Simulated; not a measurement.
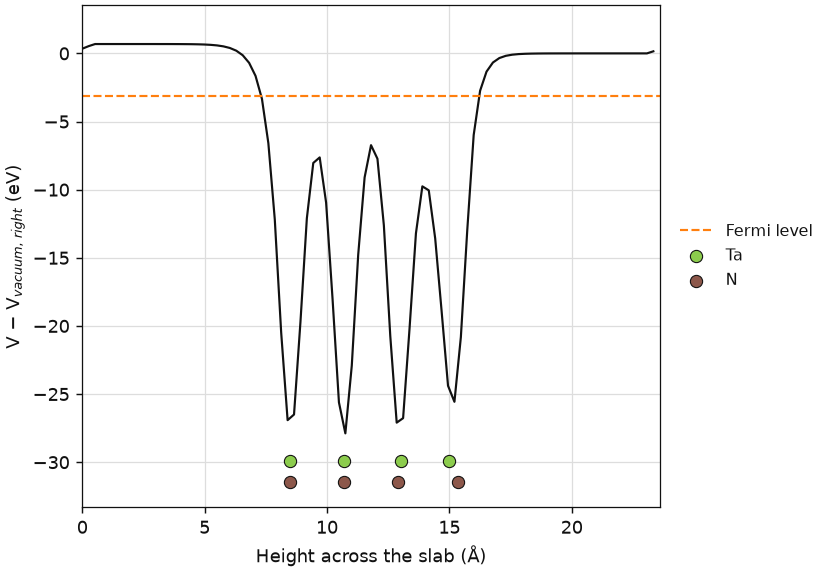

Describe the figure.

Plane-averaged electrostatic potential energy of an electron across the slab; circles at the bottom mark the heights of the atoms (positions after relaxation). System: a (100) slab cut from TaN (Fm-3m), ended by TaN planes, 8 atoms in the cell. Method: DFT r2SCAN, scalar-relativistic, plane waves, PAW, no spin polarisation, 9×9×1 k mesh, 500 eV cutoff, Gaussian smearing of 0.1 eV.

The work function is 3.10 eV at the right face and 3.79 eV at the left. The vacuum level is 0.69 eV higher at the left than at the right, so the slab carries a dipole along its normal; the ramp in the vacuum, at or near the edge of the plot, is the dipole correction that keeps each side flat. Atoms held fixed in the relaxation can make the faces differ, or add to their difference. The outermost atoms are 6.8 Å apart, which leaves 16.8 Å of vacuum in a cell 23.6 Å high.

Spin-orbit coupling is left out, which matters for Ta.

Cost: a run of the r2SCAN relaxation behind this (8 atoms in its input) took 42 s (wall time) on 2 threads of AMD EPYC 9R45 (Zen 5), with a peak memory of 0.94 GiB. The host was shared, so the time is rough. The program was a development build.
